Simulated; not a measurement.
# A point defect in ZrO2: what the electrons do

Supercell: a = 8.55 Å, b = 8.55 Å, c = 9.52 Å, α = 108.05°, β = 110.78°, γ = 105.09°.

All numbers below come from DFT PBE, scalar-relativistic, plane waves, PAW.

Core electrons are frozen (PAW), so the maps are meaningful between the atoms, not at the nuclei.

## 1. The defect

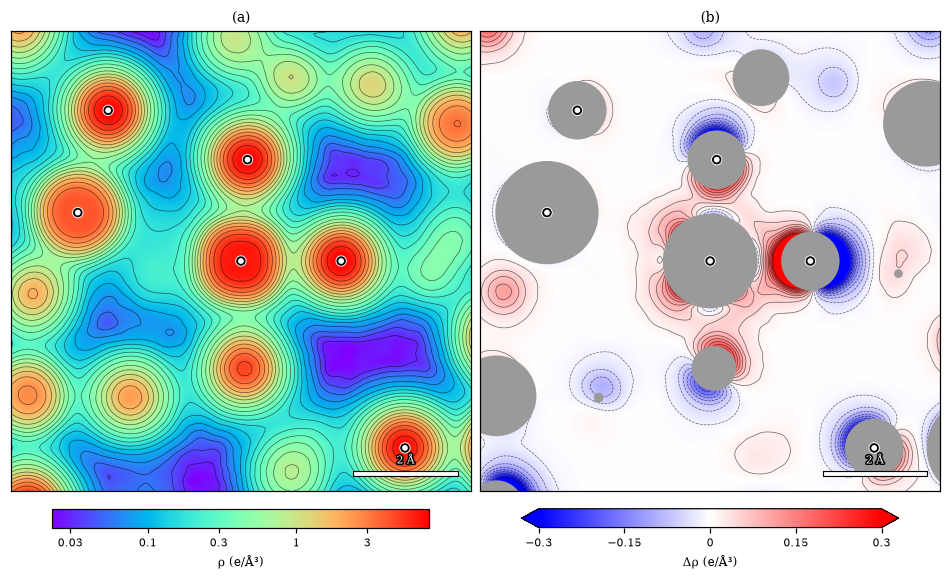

A point defect in ZrO2, in a 48-site supercell (relaxed): (a) valence pseudo-density and (b) its difference from the perfect crystal, on a plane through the defect site (centre) and two of its neighbours; periodic copies of the defect may show near the edges. Circles mark nuclei; grey discs cover the cores in (b).

Host space group P2_1/c; k mesh 2×2×2, Gaussian smearing of 0.05 eV; spin-polarised. Periodic copies of the defect are only 8.6 Å apart, so its states may overlap. The defect started at one place with small seeded moments; other sites and spin states weren't tried.

Which defect is it: an oxygen vacancy, interstitial H or Mo on a zirconium site?

Mo on a zirconium site: the site holds an atom whose density differs from that of its host twins. Counted by group (filled d shells left out), the cell holds 2 valence electrons more than the perfect one.

## 2. Spin

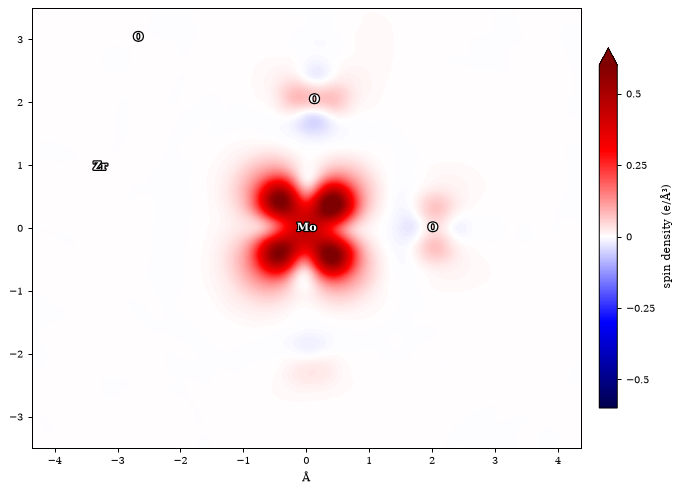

Mo on a zirconium site in ZrO2 (48-site supercell, relaxed). Spin density (up less down): a map on a plane through the defect site (centre) and two of its neighbours; periodic copies of the defect may show near the edges.

How large is the moment, and where does it sit?

The supercell carries 2.0 μB.
The unpaired spin is localised: about 95 % of it stands above the even share that like atoms far from the site hold, and about 95 % lies on the eight atoms within 2.3 Å of the site, out of 48. The largest shares are on the Mo atom at the site (70 %) and one O atom 2.0 Å from the site (under 10 %).
Shares are sums over atomic cells sized by the Bader volumes, so neighbours' cells catch the tails of the central atom's orbitals, and their own moments can be near zero or opposite.

## 3. States near the Fermi level

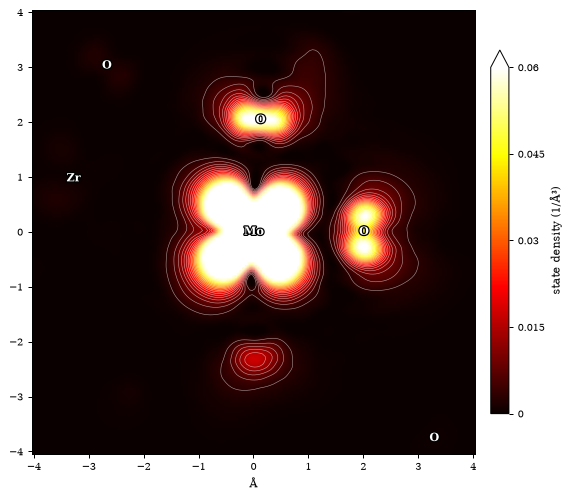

Mo on a zirconium site in ZrO2 (48-site supercell, relaxed). Density of the Kohn–Sham states between −0.84 and −0.58 eV from the Fermi level (set midway between the highest filled and lowest empty level), scaled to one electron: a map on a plane through the defect site (centre) and two of its neighbours; periodic copies of the defect may show near the edges.

Is this a localised defect state, and where does it sit?

The summed density of these states is localised: about 90 % of it stands above the even share that like atoms far from the site hold, and about 90 % lies on the eight atoms within 2.3 Å of the site, out of 48. The largest shares are on the Mo atom at the site (60 %), one O atom 2.0 Å from the site (under 10 %) and one O atom 2.0 Å from the site (under 10 %).
- Shares are sums over atomic cells sized by the Bader volumes.
- Projected on a minimal set of atomic orbitals, a measure other than the cells, its character is Mo 4d (70 %) and O 2p (25 %).
- The window holds 2 spin-orbitals, filled, all of one spin.
- The perfect supercell's gap on this k mesh is 3.7 eV (semilocal functionals narrow gaps, and a coarse mesh can miss the band edges).

## 4. Changing the charge

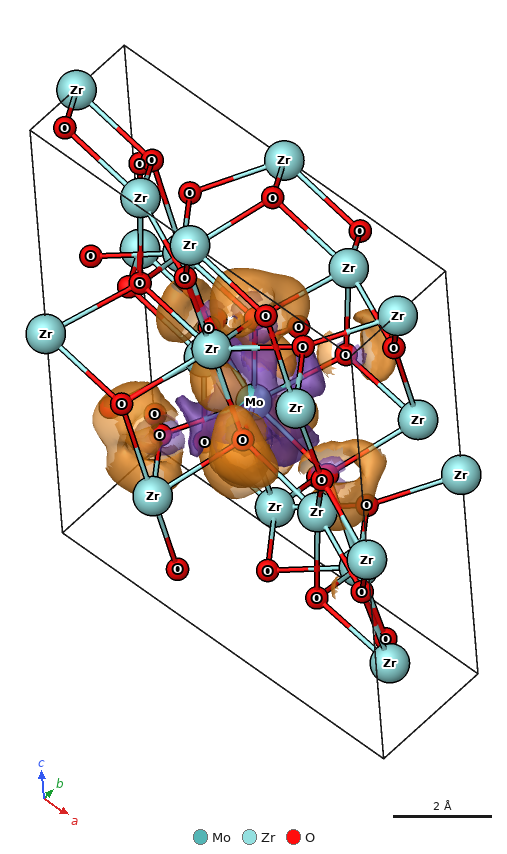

Mo on a zirconium site in ZrO2 (48-site supercell, charge +1 at the neutral defect's positions). Change of density from the neutral defect, for each electron removed, positive where density is lost: orange surfaces at +0.008 and purple ones at −0.008 1/Å³, in the supercell (defect at the centre) seen slightly off an axis (the regions close to the nuclei are left out). Cores are masked to 1.0 Å (Mo), 1.0 Å (Zr) and 0.6 Å (O).

Host space group P2_1/c; k mesh 2×2×2, Gaussian smearing of 0.05 eV; spin-polarised; the charge is compensated by a uniform background, with no correction for the cell's size. Periodic copies of the defect are only 8.6 Å apart, so its states may overlap. The defect started at one place with small seeded moments; other sites and spin states weren't tried.

Where does the charge come from or go?

The map is the change of the whole density, so it holds the host's screening as well as the carrier: about 35 % of it stands above the even share that like atoms far from the site hold, and about 45 % lies on the eight atoms within 2.3 Å of the site, out of 48. The largest shares are on the Mo atom at the site (15 %) and one O atom 2.0 Å from the site (under 10 %).
- Shares are sums over atomic cells sized by the Bader volumes.
- The moment goes from 2.0 to 1.0 μB.
- The moment changes by about one μB, so the electron removed is of one spin; this alone doesn't say whether it belongs to the defect or to a host band.

Run times: 5.7 min (neutral defect), 28 s (perfect supercell), 6 min (state densities) and 6.2 min (charged defect), on 4 threads of Arm Neoverse N1 (shared host).
